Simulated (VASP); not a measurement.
TbCo₂Si₂ (space group I4/mmm, No. 139). Coordinates: an entry of the Crystallography Open Database, as set up for an electronic-structure calculation.

Space group I4/mmm (No. 139). a = 3.896 Å, b = 3.896 Å, c = 9.766 Å, α = 90.00°, β = 90.00°, γ = 90.00°
```tsv
atom	site	symmetry	x	y	z
Tb	2a	4/mmm	0.0000	0.0000	0.0000
Co	4d	-4m2	0.5000	0.0000	0.2500
Si	4e	4mm	0.5000	0.5000	0.1200
```

Bonds are taken as Co–Si below 2.6 Å and Si–Si below 2.6 Å; Tb is left out of the net, as the electropositive filling of the structure; no other contact counts. Atoms with one bond or none are removed and atoms with two bonds are replaced by edges, until no such atom is left.

What net does this leave?

The result is a binodal (4,5)-connected, three-periodic net: Co is a 4-connected node; Si is a 5-connected node, in the ratio 1:1. It is the tcs net, known from the Cr-Si framework of the ThCr2Si2 type with its Si-Si bonds. It is a single net, without interpenetration.

```
node  links  point symbol  coordination sequence
  Co      4         4⁴·6²       4 12 26 40 64 98
  Si      5         4⁴·6⁶       5 12 24 44 65 90
```

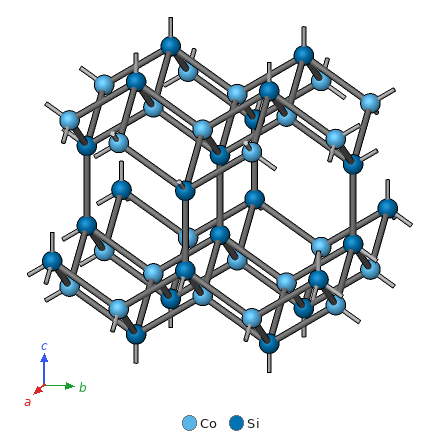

Nodes are coloured by topological kind. Short stubs are edges that leave the cut-out.

The PBE single point behind this (5 atoms in its input) took 98 min on one MPI rank of Intel Xeon Platinum 8375C (Ice Lake). Launch command: `mpirun -np 1 vasp_std > vasp.out`. The host was shared, so the time is rough.
